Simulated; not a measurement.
System KRb2InF6 (space group I4/m, No. 87); source of the atomic positions: the geometry relaxed with DFT, PBE, plane waves, PAW.

```
K Rb In F
1.0
     6.48899    0.00000    0.00000
     0.00000    6.48899    0.00000
     0.00000    0.00000    9.40348
K Rb In F
2 4 2 12
Cartesian
  3.2445 3.2445 0.0000
  0.0000 0.0000 4.7017
  0.0000 3.2445 2.3509
  3.2445 0.0000 2.3509
  3.2445 0.0000 7.0526
  0.0000 3.2445 7.0526
  0.0000 0.0000 0.0000
  3.2445 3.2445 4.7017
  5.4550 1.8401 0.0000
  4.6489 5.4550 0.0000
  1.0340 4.6489 0.0000
  1.8401 1.0340 0.0000
  0.0000 0.0000 2.1141
  3.2445 3.2445 2.5876
  2.2105 5.0846 4.7017
  1.4044 2.2105 4.7017
  4.2785 1.4044 4.7017
  5.0846 4.2785 4.7017
  3.2445 3.2445 6.8159
  0.0000 0.0000 7.2894
```

Analyse the octahedral framework, with x, y, z the pseudocubic axes in the order of the Glazer symbol.

K and In at the centres, F at the shared corners, Rb in the cavities: a perovskite-type framework of corner-sharing octahedra.

About x: no tilt; about y: no tilt; about z: out of phase, 14.1°. Glazer symbol a0a0c- (angles are the components of the best-fitting rigid rotation, averaged over the octahedra).

K–F–In angles along x: 151.8°; along y: 151.8°; along z: 180.0°.

K and In are ordered in the rock-salt pattern: every octahedron is linked to six of the other kind.

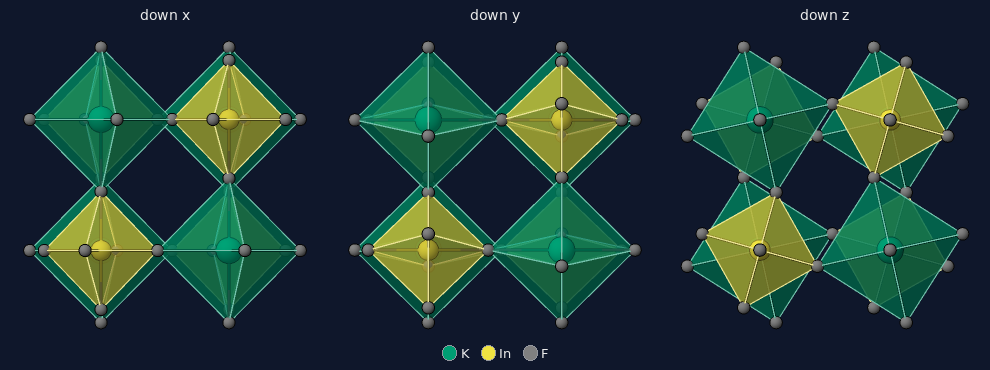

Blocks of 2 × 2 × 2 octahedra, seen down the three pseudocubic axes x, y and z (centre-to-centre directions). The cavity atoms are not drawn.

The PBE relaxation behind this (10 atoms in its input) took 55 s of wall time on 2 threads of AMD EPYC 7R13 (Zen 3), with a peak memory of 0.79 GiB. Launch command: `dft run input.yaml --threads 2 --pin off --max-ram 18432MiB --backend cpu --events-out ev --progress --plain --runs-dir out`. The host was shared, and the program was a development build.
